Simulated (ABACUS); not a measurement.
# NaFeO2 (R-3m) in ABACUS: reference runs

How does NaFeO2 come out in PBEsol? The cell is run as given.

Everything below comes from runs of ABACUS 3.10.1. Logs are shortened: lines on timing, memory, paths and dates and some standing lists are left out, and cuts for length are marked.

### Step 1. The structure

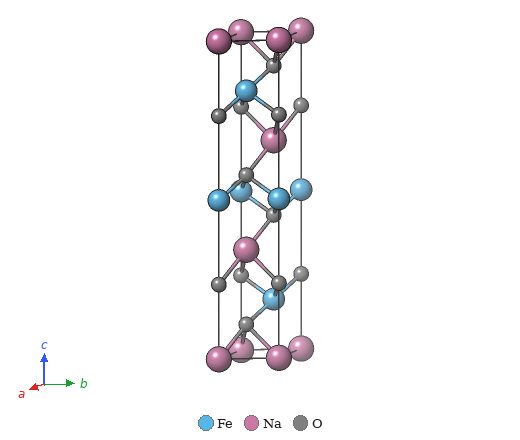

The structure, seen slightly off an axis (iron blue, sodium pink, oxygen grey).

The cell is a database's computed one.

### Step 2. Single point, PBEsol, collinear spin, ferromagnetic start

File INPUT:

```
INPUT_PARAMETERS
suffix              NaFeO2
calculation         scf
basis_type          pw
pseudo_dir          ./
symmetry            1
dft_functional      pbesol
ecutwfc             90
pseudo_rcut         7
nspin               2
nbands              25
ks_solver           dav
smearing_method     fd
smearing_sigma      0.00367493
scf_thr             1e-08
scf_nmax            100
mixing_type         broyden
mixing_beta         0.4
cal_force           1
cal_stress          1
kpar                4
```

File STRU:

```
ATOMIC_SPECIES
Fe 55.8450 Fe.upf
Na 22.9898 Na.upf
O 15.9990 O.upf

LATTICE_CONSTANT
1.8897261246

LATTICE_VECTORS
1.5090029946 0.8712232851 5.3370547170
-1.5090029946 0.8712232851 5.3370547170
0.0000000000 -1.7424465703 5.3370547170

ATOMIC_POSITIONS
Direct

Fe
0.0
1
0.5000000000 0.5000000000 0.5000000000 1 1 1 mag 3

Na
0.0
1
0.0000000000 0.0000000000 0.0000000000 1 1 1 mag 0

O
0.0
2
0.2348611600 0.2348611600 0.2348611600 1 1 1 mag 0
0.7651388400 0.7651388400 0.7651388400 1 1 1 mag 0
```

File KPT:

```
K_POINTS
0
Gamma
10 10 10 0 0 0
```

Potentials or basis: PseudoDojo NC SR 0.4.1 PBEsol standard, plane waves.

Run with:

```bash
$ OMP_NUM_THREADS=1 mpirun -np 4 abacus > log
```

running log:

```text
ABACUS v3.10.1

               Atomic-orbital Based Ab-initio Computation at UStc

 ------------------------------------------------------------------------------------

 READING GENERAL INFORMATION
                           global_out_dir = OUT.NaFeO2/
                           global_in_card = INPUT
                               pseudo_dir = ./
                              orbital_dir =
                                    DSIZE = 4
                                    GSIZE = 1

 READING UNITCELL INFORMATION
                                    ntype = 3
                  lattice constant (Bohr) = 1.88973
              lattice constant (Angstrom) = 1

 READING ATOM TYPE 1
                               atom label = Fe
                      L=0, number of zeta = 1
                      L=1, number of zeta = 1
                      L=2, number of zeta = 1
             number of atom for this type = 1
               magnetization of element 1 = 3

 READING ATOM TYPE 2
                               atom label = Na
                      L=0, number of zeta = 1
                      L=1, number of zeta = 1
                      L=2, number of zeta = 1
             number of atom for this type = 1
               magnetization of element 2 = 0

 READING ATOM TYPE 3
                               atom label = O
                      L=0, number of zeta = 1
                      L=1, number of zeta = 1
                      L=2, number of zeta = 1
             number of atom for this type = 2
               magnetization of element 3 = 0

                        TOTAL ATOM NUMBER = 4
DIRECT COORDINATES
    atom                   x                   y                   z     mag                  vx                  vy                  vz
taud_Fe1            0.5000000000        0.5000000000        0.5000000000  3.0000        0.0000000000        0.0000000000        0.0000000000
taud_Na1            0.0000000000        0.0000000000        0.0000000000  0.0000        0.0000000000        0.0000000000        0.0000000000
taud_O1            0.2348611600        0.2348611600        0.2348611600  0.0000        0.0000000000        0.0000000000        0.0000000000
taud_O2            0.7651388400        0.7651388400        0.7651388400  0.0000        0.0000000000        0.0000000000        0.0000000000

                          Volume (Bohr^3) = 284.099
                             Volume (A^3) = 42.099

 Lattice vectors: (Cartesian coordinate: in unit of a_0)
               +1.509           +0.871223            +5.33705
               -1.509           +0.871223            +5.33705
                   +0            -1.74245            +5.33705
 Reciprocal vectors: (Cartesian coordinate: in unit of 2 pi/a_0)
            +0.331345           +0.191302          +0.0624564
            -0.331345           +0.191302          +0.0624564
                   +0           -0.382604          +0.0624564
 The esolver type has been set to : ksdft_pw

                PAO radial cut off (Bohr) = 7

 Read in pseudopotential file is Fe.upf
                     pseudopotential type = NC
          exchange-correlation functional = PBESOL
                 nonlocal core correction = 1
                        valence electrons = 16
                                     lmax = 2
                           number of zeta = 4
                     number of projectors = 6
                           L of projector = 0
[... 5 lines left out ...]
                PAO radial cut off (Bohr) = 7

 Read in pseudopotential file is Na.upf
                     pseudopotential type = NC
          exchange-correlation functional = PBESOL
                 nonlocal core correction = 0
                        valence electrons = 9
                                     lmax = 1
                           number of zeta = 3
                     number of projectors = 4
                           L of projector = 0
                           L of projector = 0
                           L of projector = 1
                           L of projector = 1
                PAO radial cut off (Bohr) = 7

 Read in pseudopotential file is O.upf
                     pseudopotential type = NC
          exchange-correlation functional = PBESOL
                 nonlocal core correction = 1
                        valence electrons = 6
                                     lmax = 2
                           number of zeta = 2
                     number of projectors = 5
                           L of projector = 0
                           L of projector = 0
                           L of projector = 1
                           L of projector = 1
                           L of projector = 2
     initial pseudo atomic orbital number = 23
 The readin total magnetization is 3

 SETUP THE ELECTRONS NUMBER
            electron number of element Fe = 16
      total electron number of element Fe = 16
            electron number of element Na = 9
      total electron number of element Na = 9
             electron number of element O = 6
       total electron number of element O = 12
            AUTOSET number of electrons:  = 37
                           occupied bands = 19
                                   NBANDS = 25
                                   NLOCAL = 36

%%%%%%%%%%%%%%%%%%%%%%%%%%%%%%%%%%%%%%%%%%%%%%%%%%%%%%%%%%%%%%%%%%%%%%%%%%%%%%%%%%%%%%%%%%%%%%%%%%%%%%%%%%
 Warning: the number of valence electrons in pseudopotential > 8 for Fe: [Ar] 3d6 4s2
 Warning: the number of valence electrons in pseudopotential > 1 for Na: [Ne] 3s1
[... 41 lines left out ...]
                                   NORM_B = 5.61429
                                   NORM_C = 5.61429
                           ALPHA (DEGREE) = 31.1832
                           BETA  (DEGREE) = 31.1832
                           GAMMA (DEGREE) = 31.1832

 The lattice vectors have been changed (STRU_SIMPLE.cif)

(for optimal symmetric configuration:)
                             BRAVAIS TYPE = 7
                     BRAVAIS LATTICE NAME = 07. Rhombohedral (Trigonal) cell
                                    ibrav = 7
                                    IBRAV = 7
                                  BRAVAIS = TRIGONAL (RHOMBOEDRIC) CELL
                       LATTICE CONSTANT A = 5.61429
                               COS(ALPHA) = 0.855516
Original cell was already a primitive cell.
                        ROTATION MATRICES = 12
              PURE POINT GROUP OPERATIONS = 12
                   SPACE GROUP OPERATIONS = 12
                                       C2 = 3
                                       C3 = 2
                                       C4 = 0
                                       C6 = 0
                                       S1 = 3
                                       S3 = 0
                                       S4 = 0
                                       S6 = 2
                              POINT GROUP = D_3d
                                       C2 = 3
                                       C3 = 2
                                       C4 = 0
                                       C6 = 0
                                       S1 = 3
                                       S3 = 0
                                       S4 = 0
                                       S6 = 2
               POINT GROUP IN SPACE GROUP = D_3d

 SETUP K-POINTS
                                    nspin = 2
                   Input type of k points = Monkhorst-Pack(Gamma)
                                   nkstot = 1000
                       right hand lattice = 1
(for reciprocal lattice: )
                             BRAVAIS TYPE = 7
                     BRAVAIS LATTICE NAME = 07. Rhombohedral (Trigonal) cell
                                    ibrav = 7
                       right hand lattice = 1
(for k-lattice: )
                             BRAVAIS TYPE = 7
                     BRAVAIS LATTICE NAME = 07. Rhombohedral (Trigonal) cell
                                    ibrav = 7
                       right hand lattice = 1
                        ROTATION MATRICES = 12
                               nkstot_ibz = 116
K-POINTS REDUCTION ACCORDING TO SYMMETRY
     IBZ    DIRECT_X    DIRECT_Y    DIRECT_Z  WEIGHT  ibz2bz
       1  0.00000000  0.00000000  0.00000000  0.0010       0
       2  0.10000000  0.00000000  0.00000000  0.0060       1
       3  0.20000000  0.00000000  0.00000000  0.0060       2
       4  0.30000000  0.00000000  0.00000000  0.0060       3
       5  0.40000000  0.00000000  0.00000000  0.0060       4
       6  0.50000000  0.00000000  0.00000000  0.0030       5
[... 22 lines left out ...]
      29  0.50000000  0.40000000  0.00000000  0.0120      45
      30 -0.40000000  0.40000000  0.00000000  0.0060      46
[... 86 further k points ...]

                               nkstot now = 116
[... K-POINTS DIRECT COORDINATES: 116 rows ...]

           k-point number in this process = 29
       minimum distributed K point number = 29
[... stars of the k points ...]
                             nks(nspin=2) = 58
                          nkstot(nspin=2) = 232

[... K-POINTS CARTESIAN COORDINATES: 58 rows ...]

[... K-POINTS DIRECT COORDINATES: 58 rows ...]

 SETUP PLANE WAVES FOR WAVE FUNCTIONS
     energy cutoff for wavefunc (unit:Ry) = 90
              fft grid for wave functions = [ 72, 72, 72 ]
                    number of plane waves = 5199
                         number of sticks = 493

 PARALLEL PW FOR WAVE FUNCTIONS
     PROC   COLUMNS(POT)             PW
        1            493           5199
 --------------- sum -------------------
        1            493           5199

 SETUP NONLOCAL PSEUDOPOTENTIALS IN PLANE WAVE BASIS
 Fe non-local projectors:
 projector 1 L=0
 projector 2 L=0
 projector 3 L=1
 projector 4 L=1
 projector 5 L=2
 projector 6 L=2
 Na non-local projectors:
 projector 1 L=0
 projector 2 L=0
 projector 3 L=1
 projector 4 L=1
 O non-local projectors:
 projector 1 L=0
 projector 2 L=0
 projector 3 L=1
 projector 4 L=1
 projector 5 L=2
      TOTAL NUMBER OF NONLOCAL PROJECTORS = 52

 Init Non-Local PseudoPotential table :
 Init Non-Local-Pseudopotential done.

                                     npwx = 4104

 Make real space PAO into reciprocal space.
       max mesh points in Pseudopotential = 701
     dq(describe PAO in reciprocal space) = 0.01
                                    max q = 1143

 number of pseudo atomic orbitals for Fe is 4
WARNING: norm of atomic wavefunction # 3 of atomic type Fe is 0.999977, renormalized
WARNING: norm of atomic wavefunction # 4 of atomic type Fe is 0.996725, renormalized

 number of pseudo atomic orbitals for Na is 3
WARNING: norm of atomic wavefunction # 3 of atomic type Na is 0.965363, renormalized

 number of pseudo atomic orbitals for O is 2
WARNING: norm of atomic wavefunction # 2 of atomic type O is 0.999978, renormalized

 -------------------------------------------
 SELF-CONSISTENT
 -------------------------------------------

                                 init_chg = atomic

 PW ALGORITHM --------------- ION=   1  ELEC=   1--------------------------------

          total magnetism (Bohr mag/cell) = 4.77524
       absolute magnetism (Bohr mag/cell) = 4.77524
                        nelec for spin up = 20.8876
                      nelec for spin down = 16.1124
[... 177 lines left out ...]
 Density error is 9.98610341394e-10
                          Error Threshold = 4.59293802632e-11
----------------------------------------------------------
     Energy           Rydberg                 eV
----------------------------------------------------------
 E_KohnSham     -407.7280313714      -5547.4244609744
 E_KS(sigma->0) -407.7276697521      -5547.4195408902
 E_Harris       -407.7278895320      -5547.4225311502
 E_band         -38.3677760382       -522.0203737077
 E_one_elec     -223.1087934264      -3035.5508645046
 E_Hartree      128.3219501969       1745.9097011501
 E_xc           -65.3603936056       -889.2737765593
 E_Ewald        -247.5800712975      -3368.4996808922
 E_entropy(-TS) -0.0007232388        -0.0098401684
 E_descf        0.0000000000         0.0000000000
 E_exx          0.0000000000         0.0000000000
 E_Fermi        0.6905905761         9.3959668194
----------------------------------------------------------

 charge density convergence is achieved
 final etot is -5547.424461 eV
 EFERMI = 9.3959668194 eV

 STATE ENERGY(eV) AND OCCUPATIONS    NSPIN == 2
SPIN UP :
 1/29 kpoint (Cartesian) = 0.0000 0.0000 0.0000 (4099 pws)
       1       -80.9697     0.00100000
       2       -47.2364     0.00100000
       3       -47.2015     0.00100000
       4       -47.2015     0.00100000
       5       -40.8464     0.00100000
       6       -13.0468     0.00100000
[... 152 lines left out ...]
      24        18.6490    1.27708e-83
      25        19.6890        0.00000

[... levels at 52 further k points ...]

------------------------------------------------------------------------------------------
 TOTAL-FORCE (eV/Angstrom)
------------------------------------------------------------------------------------------
                       Fe1         0.0000000000         0.0000000000         0.0000000000
                       Na1         0.0000000000         0.0000000000         0.0000000000
                        O1         0.0000000000         0.0000000000        -0.0924185621
                        O2         0.0000000000         0.0000000000         0.0924185621
------------------------------------------------------------------------------------------

----------------------------------------------------------------
 TOTAL-STRESS (KBAR)
----------------------------------------------------------------
        -8.0280712561         0.0000000000         0.0000000000
         0.0000000000        -8.0280712562        -0.0000000001
         0.0000000000        -0.0000000001         2.2471500192
----------------------------------------------------------------
 TOTAL-PRESSURE: -4.602997 KBAR

 --------------------------------------------
 !FINAL_ETOT_IS -5547.4244609743645924 eV
 --------------------------------------------
```

Wall time 15 min (4 MPI ranks of Intel Xeon Platinum 8259CL at 2.50GHz (Skylake/Cascade Lake), shared host); peak memory 1.2 GiB.

Results:

* Free energy: -5547.4245 eV
* Pressure: -0.5 GPa
* Largest force: 0.092 eV/Å
* Band gap on the k mesh: none (metal or under the smearing width)
* Net moment: 4.92 μB per cell
* Absolute moment: 4.92 μB per cell

Forces on the atoms (eV/Å):
```
Fe   0.000  0.000  0.000
Na   0.000  0.000  0.000
O    0.000  0.000 -0.092
O    0.000  0.000  0.092
```

Caveat: a cell with one magnetic atom can't hold antiferromagnetic order, which such compounds often take; semilocal functionals often make such compounds metallic where correlation or magnetic order opens a gap, which also shifts bond lengths. With open d or f shells a metallic result of PBEsol can be an artefact of self-interaction; +U or a hybrid may open a gap.
